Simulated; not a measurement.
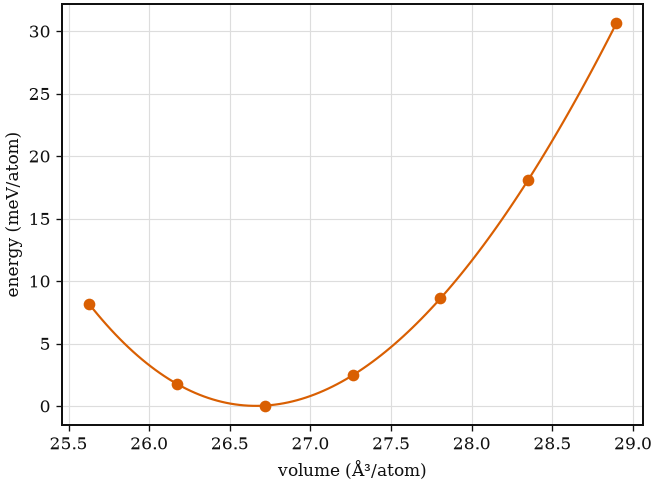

The figure shows the energy against volume for Se, space group P3_121 (No. 152).

Cell as given: a = 4.366 Å, b = 4.366 Å, c = 4.954 Å, α = 90.00°, β = 90.00°, γ = 120.00°; 3 atoms.

How it was computed, with an electronic-structure code: plane-wave DFT, non-collinear spins; energies at scaled volumes of the given cell, shape and fractions fixed, counted from the fit's minimum, third-order Birch-Murnaghan fit. Level: LDA, noncollinear.

| setting | value |
| --- | --- |
| k mesh | 7×7×6 |
| occupations | tetrahedron |
| smearing width | 0.1 eV |
| potentials | JTH PAW LDA |
| wave cutoff | 270 eV |
| density cutoff | 1350 eV |

The numbers behind the figure:

```json
{"volume (Å³/atom)": "25.63", "energy (meV/atom)": "8.20"}
{"volume (Å³/atom)": "26.17", "energy (meV/atom)": "1.77"}
{"volume (Å³/atom)": "26.72", "energy (meV/atom)": "0.02"}
{"volume (Å³/atom)": "27.26", "energy (meV/atom)": "2.45"}
{"volume (Å³/atom)": "27.81", "energy (meV/atom)": "8.62"}
{"volume (Å³/atom)": "28.35", "energy (meV/atom)": "18.12"}
{"volume (Å³/atom)": "28.90", "energy (meV/atom)": "30.64"}
```

Note: the atomic fractions, and in a volume scan the shape, are frozen while scaling, which makes layered, chain and framework solids too stiff.

Time and hardware: the LDA equation of state behind this (3 atoms in its input) took 2.1 min of wall time on 2 threads of Intel Xeon Platinum 8259CL (Skylake/Cascade Lake). The host was shared with other jobs. The program was a development build.
